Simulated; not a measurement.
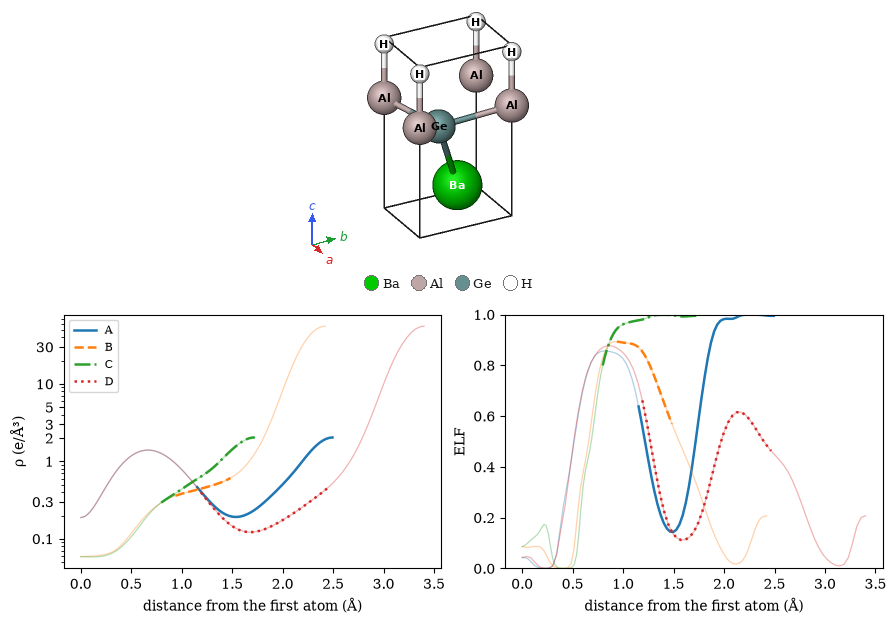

Figure. BaAlGeH. Valence pseudo-density and electron localisation function along straight lines between neighbouring atoms. Thin, pale parts lie inside the atomic spheres. The structure is drawn too.

Space group P3m1; a cell that goes back to a database of computed crystals (as listed there, or changed since), not necessarily the ambient phase; started from the database structure prototype, which need not be the ambient phase; changed on purpose from its base cell (epitaxial xy strain -5.7%); computed pressure about 7 GPa in this cell.

Computed with an electronic-structure code, DFT, r2SCAN, plane waves, PAW.

Core electrons are frozen (PAW), and the valence fields are smoothed inside the atomic spheres.

Input

```
crystal:
  lattice:
    - [4.0991705028, 0.0, 0.0]
    - [-2.0495852514, 3.5499857899, 0.0]
    - [0.0, 0.0, 5.4641158478]
  atoms:
    - { symbol: Ba, position: [0.3333333333, 0.6666666667, 0.1054288892] }
    - { symbol: Al, position: [0.0, 0.0, 0.6463114021] }
    - { symbol: Ge, position: [0.6666666667, 0.3333333333, 0.5523663176] }
    - { symbol: H, position: [0.0, 0.0, 0.9618943912] }
kpoints:
  mp_grid: { grid: [12, 12, 6] }
  band_path:
    path:
      - [0.0, 0.0, 0.0]
      - [0.5, 0.0, 0.0]
      - [0.3333333333, 0.3333333333, 0.0]
      - [0.0, 0.0, 0.5]
      - [0.5, 0.0, 0.5]
      - [0.3333333333, 0.3333333333, 0.5]
      - [0.0, 0.4166666667, -0.1666666667]
      - [0.0, 0.447917, -0.138021]
    npoints: 1
hamiltonian:
  xc: r2scan
scf:
  occupations: { method: fixed }
  n_extra_bands: 5
output:
  forces: true
  stress: true
  eigenvalues: true
  write_density: true
  write_potential: true
  elf: true
  volumetric_format: npy
```

Run with:

```sh
dft run input.yaml --threads 4 --pin off --max-ram 4608MiB --backend cpu --events-out ev --progress --plain --runs-dir out
```

Below, planes, directions and counts refer to the conventional cell (a = 4.10 Å, b = 4.10 Å, c = 5.46 Å, α = 90.00°, β = 90.00°, γ = 120.00°).

### Which curve belongs to which contact (Al–Ge, Al–H, Ba–Ge and Ba–H)? The first atom named is at distance zero.

Curve A: Ba–H (2.49 Å): ρ at the midpoint is about 0.34 e/Å³; the ELF climbs to about 1 towards the hydrogen: a hydride-like H with a filled shell, bound largely ionically. Curve B: Al–Ge (2.42 Å): the density is about 0.45 e/Å³ at the midpoint; the ELF peaks at about 0.90 between the atoms. Curve C: Al–H (1.72 Å): the density is about 0.34 e/Å³ at the midpoint; the ELF climbs to about 1 towards the hydrogen. Curve D: Ba–Ge (3.40 Å): ρ is about 0.12 e/Å³ halfway; the ELF peaks at about 0.60 in the valence shell of Ge, 1.2 Å from its nucleus, and drops to about 0.10 between the two atoms.

Cost: the r2SCAN single point behind this (4 atoms in its input) took 22 s of wall time on 4 threads of Arm Neoverse N1, with a peak memory of 0.6 GiB. The host was shared with other jobs. The program was a development build.
